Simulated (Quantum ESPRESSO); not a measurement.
# NaBi: relaxation of cell and atoms (part 1 of 2)

The run: relaxation of cell and atoms of NaBi (2 atoms in the cell). Method and program: Kohn-Sham DFT of a periodic cell, rev-vdW-DF2, PseudoDojo 0.4.1 SR PBE standard, no spin polarisation (Quantum ESPRESSO 7.5).

The structure derives from a Materials Project entry.

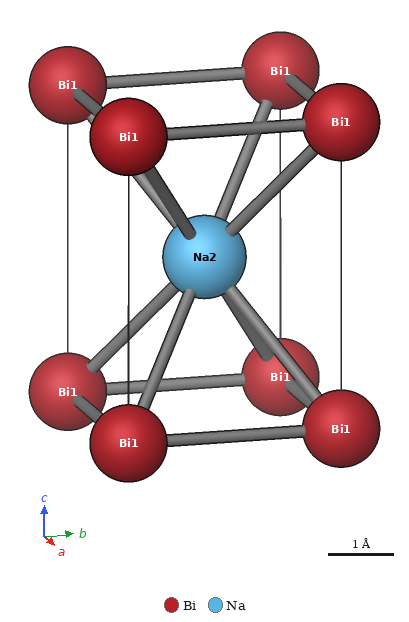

The input geometry (ball-and-stick view of the cell of the calculation, seen slightly off an axis; atoms are numbered from 1 in the order of the input). Near neighbours in the crystal (not all of them lie inside the picture): Bi has 4 Bi at 3.41 Å and 8 Na at 3.42 Å; Na has 8 Bi at 3.42 Å and 4 Na at 3.41 Å.

## Input file
```
&CONTROL
  calculation = 'vc-relax'
  prefix = 'pwscf'
  outdir = './tmp'
  pseudo_dir = './pseudo'
  tprnfor = .true.
  tstress = .true.
  disk_io = 'low'
  nstep = 40
  forc_conv_thr = 0.0004
  etot_conv_thr = 1d-05
/
&SYSTEM
  ibrav = 0
  nat = 2
  ntyp = 2
  ecutwfc = 88
  nbnd = 19
  input_dft = 'vdw-df2-b86r'
  occupations = 'smearing'
  smearing = 'fd'
  degauss = 0.00367493
/
&ELECTRONS
  conv_thr = 4d-10
  electron_maxstep = 120
  mixing_beta = 0.5
/
&IONS
  ion_dynamics = 'bfgs'
/
&CELL
  cell_dynamics = 'bfgs'
  press = 0
  press_conv_thr = 0.3
/
ATOMIC_SPECIES
Bi   208.9804 Bi.upf
Na    22.9898 Na.upf
CELL_PARAMETERS bohr
   6.4349022404    0.0000000000    0.0000000000
   0.0000000000    6.4349022404    0.0000000000
   0.0000000000    0.0000000000    9.1975590024
ATOMIC_POSITIONS bohr
Bi     0.0000000000    0.0000000000    0.0000000000
Na     3.2174511202    3.2174511202    4.5987795012
K_POINTS automatic
7 7 5 0 0 0
```

Run as:
```bash
OMP_NUM_THREADS=1 pw.x -in pw.in > pw.out
```

## Output
```
This program is part of the open-source Quantum ESPRESSO suite
     for quantum simulation of materials; please cite
         "P. Giannozzi et al., J. Phys.:Condens. Matter 21 395502 (2009);
         "P. Giannozzi et al., J. Phys.:Condens. Matter 29 465901 (2017);
         "P. Giannozzi et al., J. Chem. Phys. 152 154105 (2020);
          URL
     in publications or presentations arising from this work. More details at

     IMPORTANT: XC functional enforced from input :
     Exchange-correlation= VDW-DF2-B86R
                           (   1   4  26   0   2   0   0)
     Any further DFT definition will be discarded
     Please, verify this is what you really want

     Message from routine setup:
     using ibrav=0 with symmetry is DISCOURAGED, use correct ibrav instead

     G-vector sticks info
     --------------------
     sticks:   dense  smooth     PW     G-vecs:    dense   smooth      PW
     Sum        1161    1161    333                42415    42415    6513

     Using Slab Decomposition

     bravais-lattice index     =            0
     lattice parameter (alat)  =       6.4349  a.u.
     unit-cell volume          =     380.8522 (a.u.)^3
     number of atoms/cell      =            2
     number of atomic types    =            2
     number of electrons       =        24.00
     number of Kohn-Sham states=           19
     kinetic-energy cutoff     =      88.0000  Ry
     charge density cutoff     =     352.0000  Ry
     scf convergence threshold =      4.0E-10
     mixing beta               =       0.5000
     number of iterations used =            8  plain     mixing
     energy convergence thresh.=      1.0E-05
     force convergence thresh. =      4.0E-04
     press convergence thresh. =      3.0E-01
     Exchange-correlation= VDW-DF2-B86R
                           (   1   4  26   0   2   0   0)
     nstep                     =           40

     celldm(1)=   6.434902  celldm(2)=   0.000000  celldm(3)=   0.000000
     celldm(4)=   0.000000  celldm(5)=   0.000000  celldm(6)=   0.000000

     crystal axes: (cart. coord. in units of alat)
               a(1) = (   1.000000   0.000000   0.000000 )
               a(2) = (   0.000000   1.000000   0.000000 )
               a(3) = (   0.000000   0.000000   1.429324 )

     reciprocal axes: (cart. coord. in units 2 pi/alat)
               b(1) = (  1.000000  0.000000  0.000000 )
               b(2) = (  0.000000  1.000000  0.000000 )
               b(3) = (  0.000000  0.000000  0.699632 )

     PseudoPot. # 1 for Bi read from file:
     Bi.upf
     Pseudo is Norm-conserving + core correction, Zval = 15.0
     Generated using ONCVPSP code by D. R. Hamann
     Using radial grid of 1490 points,  6 beta functions with:
                l(1) =   0
                l(2) =   0
                l(3) =   1
                l(4) =   1
                l(5) =   2
                l(6) =   2

     PseudoPot. # 2 for Na read from file:
     Na.upf
     Pseudo is Norm-conserving, Zval =  9.0
     Generated using ONCVPSP code by D. R. Hamann
     Using radial grid of 1992 points,  4 beta functions with:
                l(1) =   0
                l(2) =   0
                l(3) =   1
                l(4) =   1

     atomic species   valence    mass     pseudopotential
     Bi               15.00   208.98040     Bi( 1.00)
     Na                9.00    22.98980     Na( 1.00)

     16 Sym. Ops., with inversion, found

   Cartesian axes

     site n.     atom                  positions (alat units)
         1        Bi     tau(   1) = (   0.0000000   0.0000000   0.0000000  )
         2        Na     tau(   2) = (   0.5000000   0.5000000   0.7146619  )

     number of k points=    30  Fermi-Dirac smearing, width (Ry)=  0.0037
                       cart. coord. in units 2pi/alat
        k(    1) = (   0.0000000   0.0000000   0.0000000), wk =   0.0081633
        k(    2) = (   0.0000000   0.0000000   0.1399263), wk =   0.0163265
        k(    3) = (   0.0000000   0.0000000   0.2798526), wk =   0.0163265
        k(    4) = (   0.0000000   0.1428571   0.0000000), wk =   0.0326531
        k(    5) = (   0.0000000   0.1428571   0.1399263), wk =   0.0653061
        k(    6) = (   0.0000000   0.1428571   0.2798526), wk =   0.0653061
        k(    7) = (   0.0000000   0.2857143   0.0000000), wk =   0.0326531
        k(    8) = (   0.0000000   0.2857143   0.1399263), wk =   0.0653061
        k(    9) = (   0.0000000   0.2857143   0.2798526), wk =   0.0653061
        k(   10) = (   0.0000000   0.4285714   0.0000000), wk =   0.0326531
        k(   11) = (   0.0000000   0.4285714   0.1399263), wk =   0.0653061
        k(   12) = (   0.0000000   0.4285714   0.2798526), wk =   0.0653061
        k(   13) = (   0.1428571   0.1428571   0.0000000), wk =   0.0326531
        k(   14) = (   0.1428571   0.1428571   0.1399263), wk =   0.0653061
        k(   15) = (   0.1428571   0.1428571   0.2798526), wk =   0.0653061
        k(   16) = (   0.1428571   0.2857143   0.0000000), wk =   0.0653061
        k(   17) = (   0.1428571   0.2857143   0.1399263), wk =   0.1306122
        k(   18) = (   0.1428571   0.2857143   0.2798526), wk =   0.1306122
        k(   19) = (   0.1428571   0.4285714   0.0000000), wk =   0.0653061
        k(   20) = (   0.1428571   0.4285714   0.1399263), wk =   0.1306122
        k(   21) = (   0.1428571   0.4285714   0.2798526), wk =   0.1306122
        k(   22) = (   0.2857143   0.2857143   0.0000000), wk =   0.0326531
        k(   23) = (   0.2857143   0.2857143   0.1399263), wk =   0.0653061
        k(   24) = (   0.2857143   0.2857143   0.2798526), wk =   0.0653061
        k(   25) = (   0.2857143   0.4285714   0.0000000), wk =   0.0653061
        k(   26) = (   0.2857143   0.4285714   0.1399263), wk =   0.1306122
        k(   27) = (   0.2857143   0.4285714   0.2798526), wk =   0.1306122
        k(   28) = (   0.4285714   0.4285714   0.0000000), wk =   0.0326531
        k(   29) = (   0.4285714   0.4285714   0.1399263), wk =   0.0653061
        k(   30) = (   0.4285714   0.4285714   0.2798526), wk =   0.0653061

     Dense  grid:    42415 G-vectors     FFT dimensions: (  40,  40,  60)

     Initial potential from superposition of free atoms

     starting charge      23.9929, renormalised to      24.0000

     %%%%%%%%%%%%%%%%%%%%%%%%%%%%%%%%%%%%%%%%%%%%%%%%%%%%%%%%%%%%%%%%%%%%%%%%
     %                                                                      %
     % You are using vdW-DF, which was implemented by the Thonhauser group. %
     % Please cite the following two papers that made this development      %
     % possible and the two reviews that describe the various versions:     %
     %                                                                      %
     %   T. Thonhauser et al., PRL 115, 136402 (2015).                      %
     %   T. Thonhauser et al., PRB 76, 125112 (2007).                       %
     %   K. Berland et al., Rep. Prog. Phys. 78, 066501 (2015).             %
     %   D.C. Langreth et al., J. Phys.: Condens. Matter 21, 084203 (2009). %
     %                                                                      %
     % If you are calculating stress with vdW-DF, please also cite:         %
     %                                                                      %
     %   R. Sabatini et al., J. Phys.: Condens. Matter 24, 424209 (2012).   %
     %                                                                      %
     %%%%%%%%%%%%%%%%%%%%%%%%%%%%%%%%%%%%%%%%%%%%%%%%%%%%%%%%%%%%%%%%%%%%%%%%

     %%%%%%%%%%%%%%%%%%%%%%%%%%%%%%%%%%%%%%%%%%%%%%%%%%%%%%%%%%%%%%%%%%%%%%%%
     %                                                                      %
     %  vdW-DF NEWS:                                                        %
     %                                                                      %
     %  * vdW-DF3 is now available. DOI: 10.1021/acs.jctc.0c00471           %
     %    use with input_dft = 'vdW-DF3-opt1' or 'vdW-DF3-opt2'             %
     %                                                                      %
     %  * Unscreened and range-separated hybrid vdW-DF-cx functionals       %
     %    DOI: 10.1063/1.4986522 and 10.1088/1361-648X/ac2ad2               %
     %    use with input_dft = 'vdW-DF-cx0'    and 'vdW-DF-ahcx'            %
     %  * Unscreened and range-separated hybrid vdW-DF2-b86r functionals    %
     %    DOI: 10.1063/1.4986522 and DOI: 10.1103/PhysRevX.12.041003        %
     %    use with input_dft = 'vdW-DF2-br0' and 'vdW-DF2-ahbr'             %
     %                                                                      %
     %%%%%%%%%%%%%%%%%%%%%%%%%%%%%%%%%%%%%%%%%%%%%%%%%%%%%%%%%%%%%%%%%%%%%%%%

     Starting wfcs are   14 randomized atomic wfcs +    5 random wfcs

     Self-consistent Calculation

     iteration #  1     ecut=    88.00 Ry     beta= 0.50
     Davidson diagonalization with overlap
     ethr =  1.00E-02,  avg # of iterations =  5.0

     Threshold (ethr) on eigenvalues was too large:
     Diagonalizing with lowered threshold

     Davidson diagonalization with overlap
     ethr =  4.78E-05,  avg # of iterations =  6.1

     total energy              =    -255.60654020 Ry
     estimated scf accuracy    <       0.01164753 Ry

     iteration #  2     ecut=    88.00 Ry     beta= 0.50
     Davidson diagonalization with overlap
     ethr =  4.85E-05,  avg # of iterations =  1.2

     total energy              =    -255.60711439 Ry
     estimated scf accuracy    <       0.00145803 Ry

     iteration #  3     ecut=    88.00 Ry     beta= 0.50
     Davidson diagonalization with overlap
     ethr =  6.08E-06,  avg # of iterations =  2.5

     total energy              =    -255.60723970 Ry
     estimated scf accuracy    <       0.00009158 Ry

     iteration #  4     ecut=    88.00 Ry     beta= 0.50
     Davidson diagonalization with overlap
     ethr =  3.82E-07,  avg # of iterations =  2.2

     total energy              =    -255.60724656 Ry
     estimated scf accuracy    <       0.00000514 Ry

     iteration #  5     ecut=    88.00 Ry     beta= 0.50
     Davidson diagonalization with overlap
     ethr =  2.14E-08,  avg # of iterations =  2.0

     total energy              =    -255.60724723 Ry
     estimated scf accuracy    <       0.00000028 Ry

     iteration #  6     ecut=    88.00 Ry     beta= 0.50
     Davidson diagonalization with overlap
     ethr =  1.18E-09,  avg # of iterations =  2.0

     total energy              =    -255.60724729 Ry
     estimated scf accuracy    <       0.00000001 Ry

     iteration #  7     ecut=    88.00 Ry     beta= 0.50
     Davidson diagonalization with overlap
     ethr =  4.26E-11,  avg # of iterations =  2.1

     total energy              =    -255.60724730 Ry
     estimated scf accuracy    <          7.8E-10 Ry

     iteration #  8     ecut=    88.00 Ry     beta= 0.50
     Davidson diagonalization with overlap
     ethr =  3.26E-12,  avg # of iterations =  2.1

     End of self-consistent calculation

          k = 0.0000 0.0000 0.0000 (  5343 PWs)   bands (ev):

   -44.8923 -16.8584 -16.8516 -16.8516 -14.8507 -14.6930 -14.6527 -14.6313
   -14.6313  -4.2118   5.7369   8.1817  10.6768  10.6768  14.1092  14.6257
    19.1870  19.7663  20.3957

          k = 0.0000 0.0000 0.1399 (  5343 PWs)   bands (ev):

   -44.8923 -16.8593 -16.8518 -16.8518 -14.8507 -14.6917 -14.6527 -14.6312
   -14.6312  -4.1508   4.6511   9.9362  10.7342  10.7342  14.2552  14.8372
    18.1186  18.5177  18.7223

          k = 0.0000 0.0000 0.2799 (  5328 PWs)   bands (ev):

   -44.8923 -16.8608 -16.8521 -16.8521 -14.8506 -14.6895 -14.6527 -14.6310
   -14.6310  -4.0465   3.6654  10.8326  10.8326  12.8600  14.4741  15.4641
    16.6063  17.2987  17.7739

          k = 0.0000 0.1429 0.0000 (  5337 PWs)   bands (ev):

   -44.8919 -16.8612 -16.8577 -16.8508 -14.8265 -14.6805 -14.6628 -14.6425
   -14.6303  -3.9975   5.9695   7.9903   8.9330  10.9100  14.5695  16.5898
    16.7747  18.3253  19.7162

          k = 0.0000 0.1429 0.1399 (  5317 PWs)   bands (ev):

   -44.8919 -16.8613 -16.8583 -16.8509 -14.8264 -14.6792 -14.6628 -14.6428
   -14.6302  -3.9393   4.8982   8.4391  10.3131  10.9704  14.6530  15.3344
    17.2449  18.5618  18.9118

          k = 0.0000 0.1429 0.2799 (  5324 PWs)   bands (ev):

   -44.8919 -16.8614 -16.8595 -16.8512 -14.8264 -14.6771 -14.6629 -14.6431
   -14.6301  -3.8399   3.9283   8.6522  11.0740  13.1228  14.1993  15.2013
    16.9567  17.7252  17.9614

          k = 0.0000 0.2857 0.0000 (  5283 PWs)   bands (ev):

   -44.8909 -16.8827 -16.8560 -16.8491 -14.7857 -14.6854 -14.6677 -14.6384
   -14.6281  -3.4166   5.5440   6.5931   9.3587  11.5152  14.2589  14.6230
    15.6578  20.1820  20.3113

          k = 0.0000 0.2857 0.1399 (  5317 PWs)   bands (ev):

   -44.8909 -16.8825 -16.8562 -16.8491 -14.7855 -14.6855 -14.6686 -14.6374
   -14.6282  -3.3664   5.4471   5.8380  10.9094  11.5837  12.7223  15.5019
    16.9982  19.4053  19.4554

          k = 0.0000 0.2857 0.2799 (  5323 PWs)   bands (ev):

   -44.8909 -16.8822 -16.8565 -16.8491 -14.7853 -14.6857 -14.6702 -14.6357
   -14.6283  -3.2813   4.6591   5.8905  11.3926  11.7018  14.0629  15.8806
    17.6011  18.5209  18.5439

          k = 0.0000 0.4286 0.0000 (  5310 PWs)   bands (ev):

   -44.8901 -16.8998 -16.8547 -16.8478 -14.7659 -14.7035 -14.6877 -14.6263
   -14.5916  -2.7801   3.7486   7.2764  10.4522  12.1309  12.6276  12.8392
    16.5453  18.1500  18.8833

          k = 0.0000 0.4286 0.1399 (  5298 PWs)   bands (ev):

   -44.8901 -16.8994 -16.8545 -16.8476 -14.7656 -14.7036 -14.6893 -14.6265
   -14.5907  -2.7409   3.8651   6.4342  10.6611  12.1178  12.2086  15.1872
    16.7095  18.2971  19.0004

          k = 0.0000 0.4286 0.2799 (  5298 PWs)   bands (ev):

   -44.8901 -16.8988 -16.8541 -16.8474 -14.7652 -14.7039 -14.6918 -14.6268
   -14.5894  -2.6749   4.0812   5.5765   9.5642  12.3433  14.9110  16.9510
    17.7740  18.4785  19.1701

          k = 0.1429 0.1429 0.0000 (  5329 PWs)   bands (ev):

   -44.8915 -16.8609 -16.8597 -16.8568 -14.7986 -14.6740 -14.6709 -14.6417
   -14.6415  -3.7844   6.2043   8.0171   8.8036   9.3186  16.3924  16.7508
    16.9770  17.2936  18.5506

          k = 0.1429 0.1429 0.1399 (  5315 PWs)   bands (ev):

   -44.8915 -16.8608 -16.8599 -16.8573 -14.7985 -14.6739 -14.6698 -14.6420
   -14.6416  -3.7285   5.1453   8.5024   8.8889  10.6509  15.1739  15.6503
    17.1307  17.8885  19.9131

          k = 0.1429 0.1429 0.2799 (  5318 PWs)   bands (ev):

   -44.8915 -16.8606 -16.8603 -16.8582 -14.7985 -14.6738 -14.6678 -14.6429
   -14.6413  -3.6334   4.1889   8.7524   9.0421  13.3414  14.1965  14.8516
    16.9347  18.2966  18.3133

          k = 0.1429 0.2857 0.0000 (  5301 PWs)   bands (ev):

   -44.8905 -16.8815 -16.8582 -16.8549 -14.7507 -14.6973 -14.6669 -14.6395
   -14.6362  -3.2067   5.7816   6.8344   9.0408   9.9266  14.4640  15.0325
    16.4654  17.7105  18.4985

          k = 0.1429 0.2857 0.1399 (  5313 PWs)   bands (ev):

   -44.8905 -16.8814 -16.8583 -16.8551 -14.7505 -14.6973 -14.6676 -14.6396
   -14.6351  -3.1579   5.6940   6.0723   9.3411  11.2497  12.9726  15.9337
    16.6610  17.5555  18.8817

          k = 0.1429 0.2857 0.2799 (  5309 PWs)   bands (ev):

   -44.8905 -16.8812 -16.8583 -16.8554 -14.7504 -14.6973 -14.6688 -14.6398
   -14.6333  -3.0750   4.9134   6.1211   9.5385  11.6319  14.2140  15.2782
    16.8692  18.2778  19.1952

          k = 0.1429 0.4286 0.0000 (  5309 PWs)   bands (ev):

   -44.8897 -16.8984 -16.8567 -16.8533 -14.7294 -14.7163 -14.6870 -14.6378
   -14.5907  -2.5747   3.9901   7.5272   9.8278  10.9352  12.8326  13.0798
    15.0700  18.6818  18.9962

          k = 0.1429 0.4286 0.1399 (  5308 PWs)   bands (ev):

   -44.8897 -16.8981 -16.8567 -16.8532 -14.7291 -14.7163 -14.6881 -14.6379
   -14.5898  -2.5354   4.1025   6.6791  10.0449  10.9041  12.4647  15.1394
    15.4227  17.2279  19.5659

          k = 0.1429 0.4286 0.2799 (  5299 PWs)   bands (ev):

   -44.8897 -16.8977 -16.8567 -16.8532 -14.7286 -14.7162 -14.6901 -14.6381
   -14.5885  -2.4691   4.3101   5.8204   9.8119  10.2344  14.9716  15.4571
    16.3263  18.1290  18.8384

          k = 0.2857 0.2857 0.0000 (  5310 PWs)   bands (ev):

   -44.8895 -16.8797 -16.8778 -16.8522 -14.7238 -14.6776 -14.6653 -14.6648
   -14.6254  -2.6383   6.2894   6.6004   7.4832  10.4511  14.1484  14.8087
    15.1972  15.4802  16.7004

          k = 0.2857 0.2857 0.1399 (  5310 PWs)   bands (ev):

   -44.8895 -16.8795 -16.8782 -16.8526 -14.7236 -14.6776 -14.6656 -14.6650
   -14.6241  -2.5933   6.2677   6.6808   6.7163  11.8553  13.4917  13.6986
    14.3913  17.7783  18.2009

          k = 0.2857 0.2857 0.2799 (  5310 PWs)   bands (ev):

   -44.8895 -16.8792 -16.8787 -16.8531 -14.7231 -14.6777 -14.6669 -14.6645
   -14.6221  -2.5172   5.6191   6.6662   6.8234  12.1791  12.4511  14.6133
    15.2460  18.0595  19.0276

          k = 0.2857 0.4286 0.0000 (  5311 PWs)   bands (ev):
```

The rev-vdW-DF2 cell relaxation behind this (2 atoms in its input) took 6.2 min (wall time) on one thread of Arm Neoverse V1. The host was shared with other jobs.
